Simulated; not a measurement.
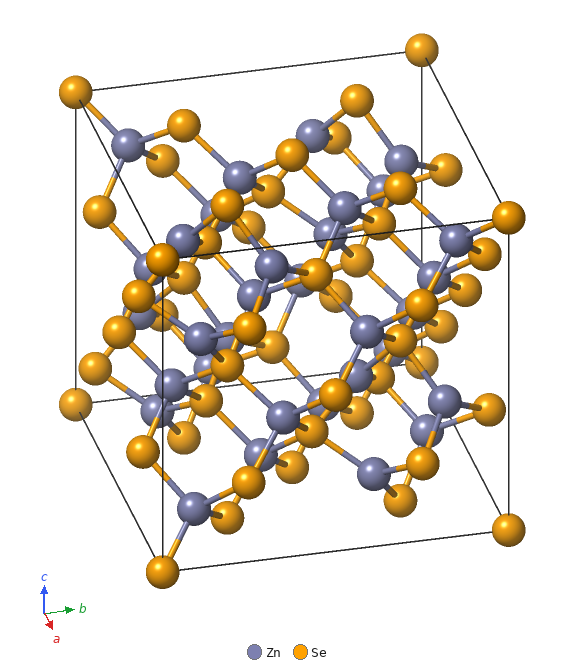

Drawn in the ball-and-stick manner and seen from a general direction. Thin lines show the conventional unit cell, with boundary atoms drawn in all their periodic places. Cell: a = 11.266 Å, b = 11.266 Å, c = 11.266 Å, α = 90.00°, β = 90.00°, γ = 90.00°.

Notes on the structure:

Formula: Zn8Se7. It is face-centred cubic, space group F-43m (No. 216). Counting shared atoms by their share gives 32 Zn, 28 Se, or 60 atoms. Se bonds to four Zn in a distorted tetrahedral arrangement at about 2.4 Å. Zn takes two kinds of site: 16e with three Se in a trigonal planar arrangement at about 2.4 Å; 16e with four Se in a tetrahedral arrangement at about 2.4 Å. The bonds build a three-dimensional framework.

Starting structure: a structure as deposited in the Crystallography Open Database. Later steps of the study changed the cell or its atoms. It was set up as input for a calculation with the program.

Cost: the PBEsol path search behind this (15 atoms in its input) lasted 7.9 min of wall time on 4 threads of Intel Xeon Platinum 8488C (Sapphire Rapids), with a peak memory of 2.8 GiB. The host was shared, and the program was a development build.
